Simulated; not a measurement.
**Ta2N: single-point calculation**

The run: single-point calculation of Ta2N (P1, 3 atoms in the cell). Method and program: DFT PBE, scalar-relativistic, plane waves, PAW, no spin polarisation.

The structure derives from a Materials Project entry. It belongs to a series of runs on one base structure; here: atom 1 (Ta) moved by (+0.200, -0.200) A along [1 1 0] and z. Figures and captions count atoms from 1; the log counts them from 0 in places.

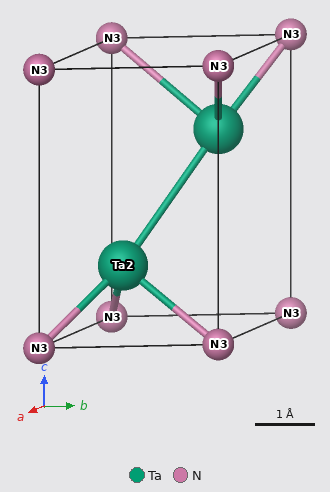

Fig. 1: The input geometry (ball-and-stick view of the cell of the calculation, set on other vectors, seen slightly off an axis; atoms are numbered from 1 in the order of the input). An atom can appear more than once, as a periodic image.

Input:
```yaml
crystal:
  lattice:
    - [3.1011400556, 0.0, 0.0]
    - [-1.5505700278, 2.6856660688, 0.0]
    - [0.0, 0.0, 4.8818900623]
  atoms:
    - { symbol: Ta, position: [0.7385986047, 0.3859911667, 0.7039372928] }
    - { symbol: Ta, position: [0.3333333333, 0.6666666667, 0.2550949678] }
    - { symbol: "N", position: [0.0, 0.0, 0.0] }
basis:
  ecutwfc: 420
kpoints:
  mp_grid: { grid: [18, 18, 10] }
hamiltonian:
  xc: pbe
scf:
  occupations: { method: gaussian, width: 0.15 }
output:
  forces: true
  stress: true
  eigenvalues: true
  write_density: true
  write_potential: true
  elf: true
  volumetric_format: npy
```

Run on 2 threads of Intel Xeon @ 2.90GHz (Ice Lake), 192 GiB of memory available, shared host.

Command:
```bash
dft run input.yaml --threads 2 --pin off --max-ram 5120MiB --backend cpu --events-out ev --progress --plain --runs-dir out
```

What the program printed:
```
Engine: dft, x86_64-unknown-linux-gnu
Pseudopotentials: kind: paw
Pseudopotential: Ta, paw, valence charge 13, recommended cutoff 420 eV (normal), Ta.paw
Pseudopotential: N, paw, valence charge 5, recommended cutoff 420 eV (normal), N.paw
Functional definition: PBE
  parameter kappa = 0.804
  parameter beta = 0.06672455060314922
  exchange = pbe_x(kappa = kappa, mu = beta*pi^2/3)
  correlation = pbe_c(beta = beta)
Crystal: 3 atoms, lattice volume = 40.659 Å³
Basis set: ecut = 420 eV, 773 PW (Γ), exchange–correlation on 48×48×72 points (8 copies of the dense FFT grid, shifted against one another)
Bands: 20, of which v1, the nominal top of the filled ones, is band 16 counted from 1 (15 counted from 0)
Symmetry: 1 space group operations
Space group: P1 (ITA 1), of the structure as read, at distance tolerance 3.4e-5 Å
k-points: 1624 of 3240 (time reversal used)
Non-local potential: Ta, projectors of the file, l = 0: 3, l = 1: 2, l = 2: 2, l = 3: 1
Non-local potential: N, projectors of the file, l = 0: 2, l = 1: 2, l = 2: 1
PAW form: soft (Blöchl's): semilocal exchange-correlation on the pseudo side does not see the compensation charge
PAW one-centre angular grid: Ta, 590 points (default); XC on 64 Gauss nodes
PAW one-centre angular grid: N, 110 points (default); XC on 64 Gauss nodes
Initial density: superposition of atomic densities (neutral atoms: chi_scale 0, normalization atom), corrected by the library's trained network
Initial wavefunctions: pseudopotential atomic-orbital guess
Functional: x = pbe(κ = 0.804, μ = 0.2195149727645171), c = pbe(β = 0.06672455060314922)
SCF iter   1: F=—  HF=-20250.521668 eV  |F-HF|=—  |Δ(HF+E_count)|=         —  Δρ=6.39e-3  dr2=1.36e-2  ethr=1.77e-3  ⟨swp⟩=5.0  Hψ=141987  notcnv=0
preconditioner: auto → Kerker (q_TF=auto, 2.608 Å⁻¹)  [metal: Δε(μ)=0.001 eV  Ē_g=8.040 eV  σ=0.150 eV  W_gap=0.00  n_scr=10 (ndim 8)  ℏωp=22.6 eV  f_vac=0.000  D(μ)=1.44/eV (n_scr^D=8)]
SCF iter   2: F=—  HF=-20250.520097 eV  |F-HF|=—  |Δ(HF+E_count)|=   1.57e-3  Δρ=3.58e-3  dr2=3.30e-3  ethr=4.37e-5  ⟨swp⟩=1.1  Hψ=45634  notcnv=0
SCF iter   3: F=—  HF=-20250.519964 eV  |F-HF|=—  |Δ(HF+E_count)|=   1.32e-4  Δρ=1.10e-3  dr2=4.19e-4  ethr=1.06e-5  ⟨swp⟩=2.9  Hψ=49125  notcnv=0
SCF iter   4: F=—  HF=-20250.519921 eV  |F-HF|=—  |Δ(HF+E_count)|=   4.31e-5  Δρ=2.63e-4  dr2=3.89e-5  ethr=1.35e-6  ⟨swp⟩=2.0  Hψ=44484  notcnv=0
SCF iter   5: F=—  HF=-20250.519927 eV  |F-HF|=—  |Δ(HF+E_count)|=   5.74e-6  Δρ=1.07e-4  dr2=3.51e-6  ethr=1.25e-7  ⟨swp⟩=2.0  Hψ=43240  notcnv=0
SCF iter   6: F=-20250.519926 eV  HF=-20250.519926 eV  |F-HF|=2.50e-8  |Δ(HF+E_count)|=   4.82e-7  Δρ=1.69e-5  dr2=8.96e-8  ethr=3.23e-10  ⟨swp⟩=7.6  Hψ=219190  notcnv=0
SCF 1 converged in 6 iterations: F = -20250.519926 eV  dr2 = 8.96e-8
  greatest PAW one-centre occupation: 0.999 electrons in one spin orbital (limit 2), on the Ta atom at site 1 (counted from 0), in its partial waves of l = 0
```

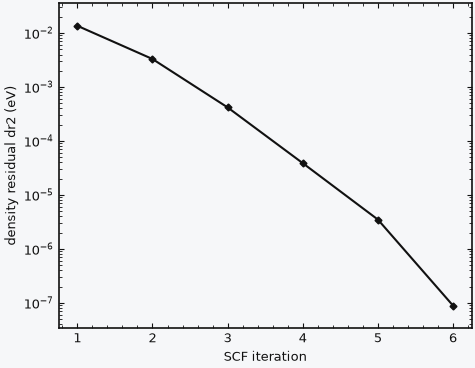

Fig. 2: Convergence of the self-consistent field: density residual dr2 against the SCF iteration. The residual falls at every step.

```
SCF converged after 6 iterations
Free energy (F): -20250.519926 eV
Harris-Foulkes:  -20250.519926 eV  (|F-HF|=2.50e-8)
Internal energy: -20250.503661 eV  (E = F + TS)
E sigma→0 (E₀):  -20250.511793 eV
Entropy (-TS):   -0.016266 eV (-5.422 meV/atom)
Fermi energy:    19.639427 eV
--- Per-component energies (eV) ---
  E_band       = -173.227598
  E_kinetic    = 863.613321
  E_local      = -1193.449217  (includes V_loc(G=0)·N_el)
  E_nonlocal   = 73.914994
  E_hartree    = 406.811894
  E_xc         = -497.989753
  E_vxc        = -485.825509  (∫ρ·V_xc dr)
  E_paw        = -16920.459906  (= ΣΔE_a)
  E_vpaw       = -245.105034  (= ΣTr[D̂ρ^β])
  E_aug_tail   = 0.000387  (compensation charges beyond the density's cutoff)
  E_ewald      = -2982.945379
  E_smearing   = -0.016266  (= −TS)
  E_closure    = 0.000000  (closes the sum)
  Σ components = -20250.519926   (vs F -20250.519926, Δ=0.00e0)
--- Forces (eV/Å), atoms counted from 1 ---
  atom   1  Ta    -0.48198340    -0.53901328     3.10606217
  atom   2  Ta     0.08237822     0.00631442    -1.96407709
  atom   3  N      0.39961254     0.53270358    -1.14193558
  max |Σ_I F_I| component: 4.95e-5 eV/Å
--- Stress (GPa, compression-positive) ---
        0.955613       2.238134      -1.138485
        2.238134      -2.016062       0.115561
       -1.138487       0.115561       5.876973
  P = ⅓ Tr σ = 1.6055 GPa (16.055 kbar)
--- Band table (eV; the first three rows and the last of 1624) ---
  k-point 0: bands = ["-48.8601", "-48.7528", "-15.9558", "-15.2124", "-15.1316", "-15.0453", "-14.9859", "-14.8655", "2.6592", "11.7110", "14.3689", "14.4553", "14.6260", "18.6833", "18.8736", "19.1621", "19.8550", "19.9971", "20.4529", "20.8487"]
  k-point 1: bands = ["-48.8587", "-48.7542", "-15.9353", "-15.2099", "-15.1311", "-15.0460", "-14.9932", "-14.8848", "2.6842", "11.6024", "14.3747", "14.4670", "14.7037", "18.5044", "18.9328", "19.1338", "19.9059", "20.0027", "20.4477", "21.1191"]
  k-point 2: bands = ["-48.8547", "-48.7582", "-15.8766", "-15.2032", "-15.1298", "-15.0490", "-15.0219", "-14.9295", "2.7507", "11.3479", "14.2963", "14.4766", "15.0112", "18.1790", "18.9252", "19.0395", "19.9549", "20.2221", "20.8561", "21.5187"]
  k-point 1623: bands = ["-48.7867", "-48.7525", "-15.8809", "-15.8307", "-15.3384", "-15.2032", "-15.1740", "-15.0221", "3.5496", "11.6171", "13.2176", "14.2822", "16.4362", "17.3228", "17.8566", "18.4113", "20.1828", "23.3308", "23.6785", "23.8467"]
```

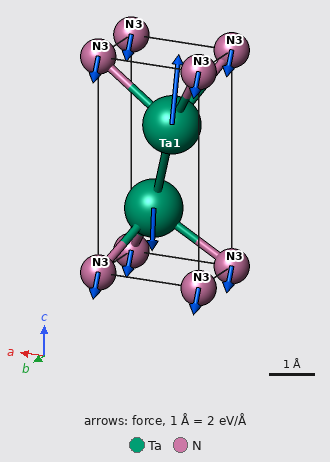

Fig. 3: Forces on the atoms as blue arrows (ball-and-stick view of the cell of the calculation, set on other vectors, seen at an oblique angle; atoms are numbered from 1 in the order of the input). The largest act on Ta1 (3.19 eV/Å); Ta2 (1.97 eV/Å); N3 (1.32 eV/Å). The geometry is not a stationary point of this energy.

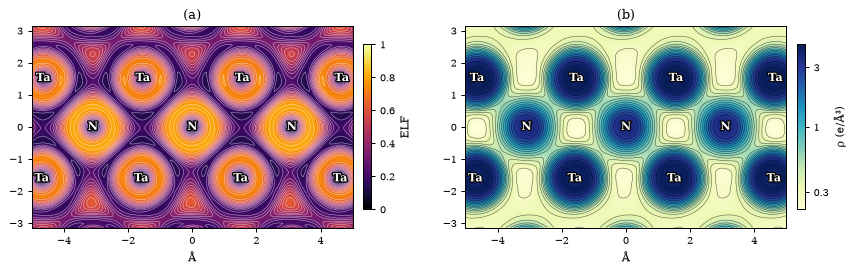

Fig. 4: (a) ELF; (b) valence electron density on the (011̄) plane of the conventional cell. Atoms in the plane: Ta and N. Ta–N (2.18 Å): the density is about 0.6 e/Å³ at the midpoint; the ELF peaks at about 0.80 in the valence shell of N, 0.7 Å from its nucleus, and drops to about 0.20 between the two atoms; a polar contact without a shared pair, in a metal. Ta–N (2.27 Å): ρ is about 0.49 e/Å³ halfway; the ELF is about 0.20 at the midpoint (a polar contact without a shared pair, in a metal). Away from the nuclei the density in this plane falls to 0.22 e/Å³ at its lowest. The strong features right at Ta lie inside the PAW spheres (semicore, d or f shells) and say nothing about bonding. The fields are those of the smooth PAW valence density.

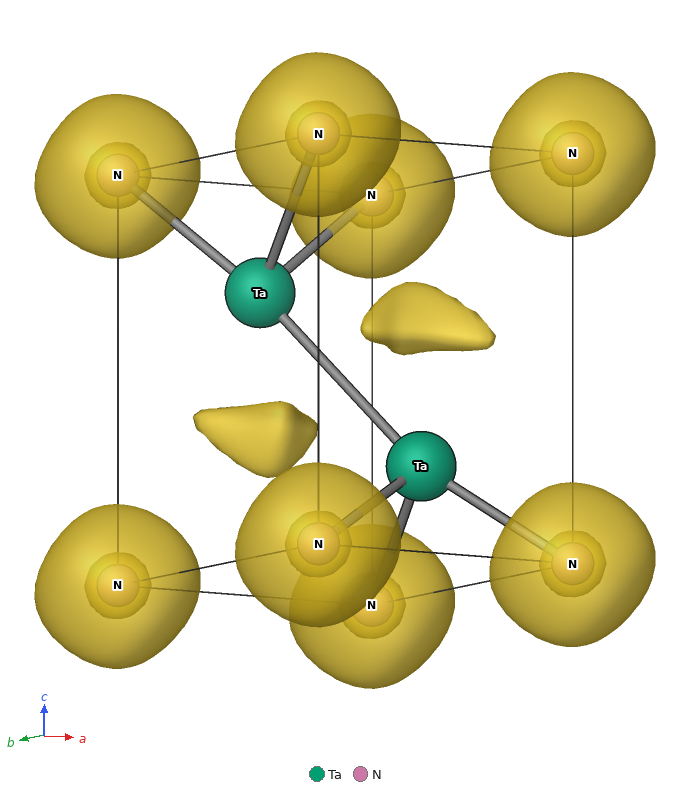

Fig. 5: Isosurface of the ELF at 0.6 (yellow), seen at an oblique angle. Core shells and regions of very low density are left out. Sticks mark near contacts. The outline is the cell set on symmetry axes. Profiles from the grid: Ta–N (2.18 Å): the ELF peaks at about 0.80 in the valence shell of N, 0.6 Å from its nucleus, and drops to about 0.20 between the two atoms (a polar contact without a shared pair, in a metal). Ta–Ta (2.71 Å): the ELF is about 0.35 at the midpoint; no localised pair between them.

Key numbers:

- outcome: converged
- space group (tolerance 0.01 Å): P1 (1)
- electrons treated: 31
- free energy: −20250.5199 eV
- Fermi energy: 19.639 eV
- gap on the k-point mesh: none (metallic)
- pressure: 1.61 GPa
- largest force (length of the vector): 3.189 eV/Å
- wall time: 64 s (CPU time 2.1 min)
- peak memory: 1.4 GiB

Notes:

Spin–orbit coupling is left out, which matters for Ta. The cell holds an odd number of electrons but the run has no spin polarisation.
